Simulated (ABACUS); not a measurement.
Electronic-structure run, with input and output: Ti

- system: Ti (2 atoms in the cell)
- method: Kohn-Sham DFT of a periodic cell, PBE, PseudoDojo NC SR 0.4.1 PBE standard, no spin polarisation (ABACUS 3.10.1)

The structure derives from an entry of the Crystallography Open Database. It belongs to a series of runs on one base structure; here: bands on the converged density.

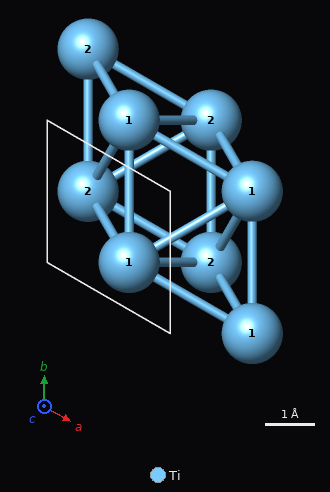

Figure 1. The input geometry (ball-and-stick view of the cell of the calculation, repeated 2 × 2 × 1, along the c axis; atoms are numbered from 1 in the order of the input).

**The input**
```
INPUT_PARAMETERS
suffix              Ti
calculation         nscf
basis_type          lcao
pseudo_dir          ./
orbital_dir         ./
symmetry            -1
dft_functional      pbe
ecutwfc             100.0
pseudo_rcut         10
nspin               1
nbands              22
ks_solver           genelpa
smearing_method     fd
smearing_sigma      0.00367493
scf_thr             1e-07
scf_nmax            100
mixing_type         broyden
mixing_beta         0.7
init_chg            file
out_band            1
```

**File STRU**
```
ATOMIC_SPECIES
Ti 47.8670 Ti.upf

NUMERICAL_ORBITAL
Ti_confined-atom_7au_4s3p3d1f.orb

LATTICE_CONSTANT
1.8897261246

LATTICE_VECTORS
2.9500000000 0.0000000000 0.0000000000
-1.4750000000 2.5547749412 0.0000000000
0.0000000000 0.0000000000 4.6800000000

ATOMIC_POSITIONS
Direct

Ti
0.0
2
0.6666666667 0.3333333333 0.7500000000 1 1 1
0.3333333333 0.6666666667 0.2500000000 1 1 1
```

**File KPT**
```
K_POINTS
12
Line
0.00000000 0.00000000 0.00000000 10 // G
0.50000000 0.00000000 0.00000000 10 // M
0.33333333 0.33333333 0.00000000 10 // K
0.00000000 0.00000000 0.00000000 10 // G
0.00000000 0.00000000 0.50000000 10 // A
0.50000000 0.00000000 0.50000000 10 // L
0.33333333 0.33333333 0.50000000 10 // H
0.00000000 0.00000000 0.50000000 1 // A
0.50000000 0.00000000 0.50000000 10 // L
0.50000000 0.00000000 0.00000000 1 // M
0.33333333 0.33333333 0.00000000 10 // K
0.33333333 0.33333333 0.50000000 1 // H
```

Launched with:
```bash
OMP_NUM_THREADS=1 mpirun -np 4 abacus > log
```

**Output**
```
ABACUS v3.10.1

               Atomic-orbital Based Ab-initio Computation at UStc

 ------------------------------------------------------------------------------------

 READING GENERAL INFORMATION
                           global_out_dir = OUT.Ti/
                           global_in_card = INPUT
                               pseudo_dir = ./
                              orbital_dir = ./
                                    DSIZE = 4
                                    GSIZE = 1

 READING UNITCELL INFORMATION
                                    ntype = 1
                  lattice constant (Bohr) = 1.88973
              lattice constant (Angstrom) = 1

 READING ATOM TYPE 1
                               atom label = Ti
                      L=0, number of zeta = 4
                      L=1, number of zeta = 3
                      L=2, number of zeta = 3
                      L=3, number of zeta = 1
             number of atom for this type = 2

                        TOTAL ATOM NUMBER = 2
DIRECT COORDINATES
    atom                   x                   y                   z     mag                  vx                  vy                  vz
taud_Ti1            0.6666666667        0.3333333333        0.7500000000  0.0000        0.0000000000        0.0000000000        0.0000000000
taud_Ti2            0.3333333333        0.6666666667        0.2500000000  0.0000        0.0000000000        0.0000000000        0.0000000000

                          Volume (Bohr^3) = 238.022
                             Volume (A^3) = 35.2712

 Lattice vectors: (Cartesian coordinate: in unit of a_0)
                +2.95                  +0                  +0
               -1.475            +2.55477                  +0
                   +0                  +0               +4.68
 Reciprocal vectors: (Cartesian coordinate: in unit of 2 pi/a_0)
            +0.338983           +0.195712                  -0
                   -0           +0.391424                  -0
                   +0                  -0           +0.213675
 The esolver type has been set to : ksdft_lcao

                PAO radial cut off (Bohr) = 10

 Read in pseudopotential file is Ti.upf
                     pseudopotential type = NC
          exchange-correlation functional = PBE
                 nonlocal core correction = 1
                        valence electrons = 12
                                     lmax = 2
                           number of zeta = 4
                     number of projectors = 6
                           L of projector = 0
                           L of projector = 0
                           L of projector = 1
                           L of projector = 1
                           L of projector = 2
                           L of projector = 2
     initial pseudo atomic orbital number = 20

 SETUP THE ELECTRONS NUMBER
            electron number of element Ti = 12
      total electron number of element Ti = 24
            AUTOSET number of electrons:  = 24
                           occupied bands = 12
                                   NLOCAL = 70
                                   NBANDS = 22
                                   NBANDS = 22
                                   NLOCAL = 70

%%%%%%%%%%%%%%%%%%%%%%%%%%%%%%%%%%%%%%%%%%%%%%%%%%%%%%%%%%%%%%%%%%%%%%%%%%%%%%%%%%%%%%%%%%%%%%%%%%%%%%%%%%
 Warning: the number of valence electrons in pseudopotential > 4 for Ti: [Ar] 3d2 4s2
 Pseudopotentials with additional electrons can yield (more) accurate outcomes, but may be less efficient.
 If you're confident that your chosen pseudopotential is appropriate, you can safely ignore this warning.
%%%%%%%%%%%%%%%%%%%%%%%%%%%%%%%%%%%%%%%%%%%%%%%%%%%%%%%%%%%%%%%%%%%%%%%%%%%%%%%%%%%%%%%%%%%%%%%%%%%%%%%%%%

 SETUP THE PLANE WAVE BASIS
 energy cutoff for charge/potential (unit:Ry) = 400
            fft grid for charge/potential = [ 36, 36, 60 ]
                        fft grid division = [ 4, 4, 3 ]
        big fft grid for charge/potential = [ 9, 9, 20 ]
                                     nbxx = 405
                                     nrxx = 19440

 SETUP PLANE WAVES FOR CHARGE/POTENTIAL
                    number of plane waves = 32187
                         number of sticks = 847

 PARALLEL PW FOR CHARGE/POTENTIAL
     PROC   COLUMNS(POT)             PW
        1            212           8050
        2            211           8041
        3            212           8048
        4            212           8048
 --------------- sum -------------------
        4            847          32187
                            number of |g| = 1430
                                  max |g| = 36.1692
                                  min |g| = 0.153213

----------- Double Check Mixing Parameters Begin ------------
mixing_type: broyden
mixing_beta: 0.7
mixing_gg0: 1
mixing_gg0_min: 0.1
mixing_ndim: 8
----------- Double Check Mixing Parameters End ------------

 SETUP K-POINTS
                                    nspin = 1
                                   nkstot = 93
K-POINTS DIRECT COORDINATES
 KPOINTS    DIRECT_X    DIRECT_Y    DIRECT_Z  WEIGHT
       1  0.00000000  0.00000000  0.00000000  1.0000
       2  0.05000000  0.00000000  0.00000000  1.0000
       3  0.10000000  0.00000000  0.00000000  1.0000
       4  0.15000000  0.00000000  0.00000000  1.0000
       5  0.20000000  0.00000000  0.00000000  1.0000
       6  0.25000000  0.00000000  0.00000000  1.0000
       7  0.30000000  0.00000000  0.00000000  1.0000
       8  0.35000000  0.00000000  0.00000000  1.0000
       9  0.40000000  0.00000000  0.00000000  1.0000
      10  0.45000000  0.00000000  0.00000000  1.0000
      11  0.50000000  0.00000000  0.00000000  1.0000
      12  0.48333333  0.03333333  0.00000000  1.0000
      13  0.46666667  0.06666667  0.00000000  1.0000
      14  0.45000000  0.10000000  0.00000000  1.0000
      15  0.43333333  0.13333333  0.00000000  1.0000
      16  0.41666666  0.16666666  0.00000000  1.0000
      17  0.40000000  0.20000000  0.00000000  1.0000
      18  0.38333333  0.23333333  0.00000000  1.0000
      19  0.36666666  0.26666666  0.00000000  1.0000
      20  0.35000000  0.30000000  0.00000000  1.0000
      21  0.33333333  0.33333333  0.00000000  1.0000
      22  0.30000000  0.30000000  0.00000000  1.0000
      23  0.26666666  0.26666666  0.00000000  1.0000
      24  0.23333333  0.23333333  0.00000000  1.0000
      25  0.20000000  0.20000000  0.00000000  1.0000
      26  0.16666666  0.16666666  0.00000000  1.0000
      27  0.13333333  0.13333333  0.00000000  1.0000
      28  0.10000000  0.10000000  0.00000000  1.0000
      29  0.06666667  0.06666667  0.00000000  1.0000
      30  0.03333333  0.03333333  0.00000000  1.0000
[... 63 further k points ...]

           k-point number in this process = 93
       minimum distributed K point number = 93

[... K-POINTS CARTESIAN COORDINATES: 93 rows ...]

[... K-POINTS DIRECT COORDINATES: 93 rows ...]

 SETUP PLANE WAVES FOR WAVE FUNCTIONS
     energy cutoff for wavefunc (unit:Ry) = 100
              fft grid for wave functions = [ 36, 36, 60 ]
                    number of plane waves = 5131
                         number of sticks = 253

 PARALLEL PW FOR WAVE FUNCTIONS
     PROC   COLUMNS(POT)             PW
        1             64           1286
        2             63           1281
        3             63           1281
        4             63           1283
 --------------- sum -------------------
        4            253           5131

 SET NONLOCAL PSEUDOPOTENTIAL PROJECTORS
 max number of nonlocal projetors among all species is 6

 -------------------------------------------
 NONSELF-CONSISTENT
 -------------------------------------------

 SETUP SEARCHING RADIUS FOR PROGRAM TO SEARCH ADJACENT ATOMS
                  longest orb rcut (Bohr) = 7
   longest nonlocal projector rcut (Bohr) = 1.7
                     search radius (Bohr) = 17.4
              searching radius is (Bohr)) = 17.4
         searching radius unit is (Bohr)) = 1.89
                         PeriodicBoundary = 1
                        Radius(unit:lat0) = 9.21
                                   glayer = [ 5, 5, 3 ]
                             glayer_minus = [ 4, 4, 2 ]

Find the coordinate range of the input atom(unit:lat0).
                                  min_tau = [ -17.7, -9.37, -8.19 ]
                                  max_tau = [ 19.2, 11.9, 12.9 ]
                                BoxNumber = [ 9, 9, 5 ]

 SETUP EXTENDED REAL SPACE GRID FOR GRID INTEGRATION
                          real space grid = [ 36, 36, 60 ]
                 big cell numbers in grid = [ 9, 9, 20 ]
             meshcell numbers in big cell = [ 4, 4, 3 ]
                        extended fft grid = [ 14, 14, 16 ]
                dimension of extened grid = [ 38, 38, 53 ]
                            UnitCellTotal = 75
              Atom number in sub-FFT-grid = 2
    Local orbitals number in sub-FFT-grid = 70
                                ParaV.nnr = 64317
                                 init_chg = file
 try to read charge from file
 Read in the charge density: OUT.Ti//Ti-CHARGE-DENSITY.restart

 LCAO ALGORITHM --------------- ION=   1  ELEC=   1--------------------------------
[... levels at 93 k points of this process ...]

 Density error is 0.00000000000
----------------------------------------------------------
     Energy           Rydberg                 eV
----------------------------------------------------------
 E_KohnSham     -237.4249880171      -3230.3326846145
 E_KS(sigma->0) -237.4240712929      -3230.3202119417
 E_Harris       -237.4249880171      -3230.3326846145
 E_band         -23.5825936053       -320.8576466509
 E_one_elec     -82.2839577829       -1119.5306798390
 E_Hartree      48.8130329886        664.1353853063
 E_xc           -34.8701517814       -474.4327543515
 E_Ewald        -169.0820779930      -2300.4796903846
 E_entropy(-TS) -0.0018334484        -0.0249453456
 E_descf        0.0000000000         0.0000000000
 E_exx          0.0000000000         0.0000000000
 E_Fermi        0.9725680962         13.2324678018
----------------------------------------------------------

 charge density convergence is achieved
 final etot is -3230.3326846 eV
 EFERMI = 13.232467802 eV

 STATE ENERGY(eV) AND OCCUPATIONS    NSPIN == 1
 1/93 kpoint (Cartesian) = 0.0000 0.0000 0.0000 (1006 pws)
       1       -43.6982      0.0215054
       2       -43.5694      0.0215054
       3       -20.2896      0.0215054
       4       -19.6689      0.0215054
       5       -19.6689      0.0215054
       6       -19.6159      0.0215054
       7       -19.5731      0.0215054
       8       -19.5731      0.0215054
       9        7.03333      0.0215054
      10        10.5208      0.0215054
      11        13.8732    5.84579e-08
      12        13.9467    1.34405e-08
      13        13.9467    1.34405e-08
      14        14.0397    2.09286e-09
      15        14.4335    7.95451e-13
      16        14.4335    7.95451e-13
      17        14.7793    7.88900e-16
      18        14.7793    7.88900e-16
      19        16.2749    8.05268e-29
      20        16.2749    8.05268e-29
      21        21.3075    1.56193e-72
      22        28.0361        0.00000

 2/93 kpoint (Cartesian) = 0.016949 0.0097856 0.0000 (1004 pws)
       1       -43.6958      0.0215054
       2       -43.5685      0.0215054
       3       -20.2843      0.0215054
       4       -19.6798      0.0215054
       5       -19.6726      0.0215054
       6       -19.6181      0.0215054
       7       -19.5845      0.0215054
       8       -19.5746      0.0215054
       9        7.10196      0.0215054
      10        10.5763      0.0215054
      11        13.7370    8.90809e-07
      12        13.7815    3.66386e-07
      13        13.9955    5.06606e-09
      14        14.1760    1.37066e-10
      15        14.3972    1.64285e-12
      16        14.4768    3.34193e-13
      17        14.7286    2.17291e-15
      18        14.7399    1.73445e-15
      19        16.2961    5.27009e-29
      20        16.4845    1.21789e-30
      21        21.3001    1.81038e-72
      22        27.9673        0.00000

 3/93 kpoint (Cartesian) = 0.033898 0.019571 0.0000 (1006 pws)
       1       -43.6890      0.0215054
       2       -43.5658      0.0215054
       3       -20.2689      0.0215054
       4       -19.7113      0.0215054
       5       -19.6830      0.0215054
       6       -19.6247      0.0215054
       7       -19.6172      0.0215054
       8       -19.5788      0.0215054
       9        7.30534      0.0215054
      10        10.7351      0.0215054
      11        13.4065    0.000642882
      12        13.5376    4.79565e-05
      13        14.1398    2.82694e-10
      14        14.2657    2.27905e-11
      15        14.3769    2.46889e-12
      16        14.6045    2.59983e-14
      17        14.6231    1.79495e-14
      18        14.6325    1.48663e-14
      19        16.3510    1.76073e-29
      20        16.9916    4.79522e-35
      21        21.2794    2.73958e-72
      22        27.6488        0.00000

 4/93 kpoint (Cartesian) = 0.050847 0.029357 0.0000 (1003 pws)
       1       -43.6781      0.0215054
       2       -43.5617      0.0215054
       3       -20.2439      0.0215054
       4       -19.7608      0.0215054
       5       -19.6989      0.0215054
       6       -19.6674      0.0215054
       7       -19.6359      0.0215054
       8       -19.5858      0.0215054
       9        7.63511      0.0215054
      10        10.9725      0.0215054
      11        13.0060      0.0212759
      12        13.2614     0.00772601
      13        14.1270    3.65706e-10
      14        14.3733    2.65265e-12
      15        14.4808    3.08628e-13
      16        14.4954    2.30599e-13
      17        14.5679    5.41087e-14
      18        14.8093    4.32722e-16
      19        16.4212    4.31681e-30
      20        17.6464    9.85257e-41
      21        21.2480    5.13637e-72
      22        26.8022        0.00000

 5/93 kpoint (Cartesian) = 0.067797 0.039142 0.0000 (1003 pws)
       1       -43.6640      0.0215054
       2       -43.5569      0.0215054
       3       -20.2109      0.0215054
       4       -19.8234      0.0215054
       5       -19.7294      0.0215054
       6       -19.7184      0.0215054
       7       -19.6515      0.0215054
       8       -19.5950      0.0215054
       9        8.07550      0.0215054
      10        11.2386      0.0215054
      11        12.6079      0.0215053
      12        12.9864      0.0213499
      13        13.9758    7.51325e-09
      14        14.3091    9.57729e-12
      15        14.3536    3.93439e-12
      16        14.6845    5.25120e-15
      17        14.8119    4.10967e-16
      18        15.0789    1.97073e-18
      19        16.4915    1.05972e-30
      20        18.3785    4.31329e-47
      21        21.2080    1.14227e-71
      22        25.5841        0.00000

 6/93 kpoint (Cartesian) = 0.084746 0.048928 0.0000 (1001 pws)
       1       -43.6479      0.0215054
       2       -43.5521      0.0215054
       3       -20.1715      0.0215054
       4       -19.8933      0.0215054
       5       -19.7966      0.0215054
       6       -19.7396      0.0215054
       7       -19.6715      0.0215054
       8       -19.6057      0.0215054
       9        8.60191      0.0215054
      10        11.4495      0.0215054
      11        12.2454      0.0215054
      12        12.7610      0.0215036
      13        13.8787    5.24123e-08
      14        14.1367    3.01214e-10
      15        14.2075    7.30669e-11
      16        15.0558    3.12759e-18
      17        15.1116    1.02484e-18
      18        15.3954    3.51159e-21
      19        16.5527    3.11650e-31
      20        19.1539    7.93408e-54
      21        21.1574    3.14131e-71
      22        24.2876        0.00000

[... levels at 87 further k points ...]

 --------------------------------------------
 !FINAL_ETOT_IS -3230.332684614491 eV
 --------------------------------------------

 Output bands in file: OUT.Ti/BANDS_1.dat
```

**Results in brief**

| quantity | value |
| --- | --- |
| outcome | converged |
| space group (tolerance 0.01 Å) | P6₃/mmc (194) |
| electrons treated | 24 |
| Fermi energy of the self-consistent step | 13.144 eV |
| hardware | 4 threads of Intel Xeon @ 2.50GHz (Skylake/Cascade Lake), 16 GiB of memory available, shared host |
| wall time | 1.8 s (CPU time 6.3 s) |
| peak memory | 0.4 GiB |

Points of doubt noted for this run: home made orbitals.
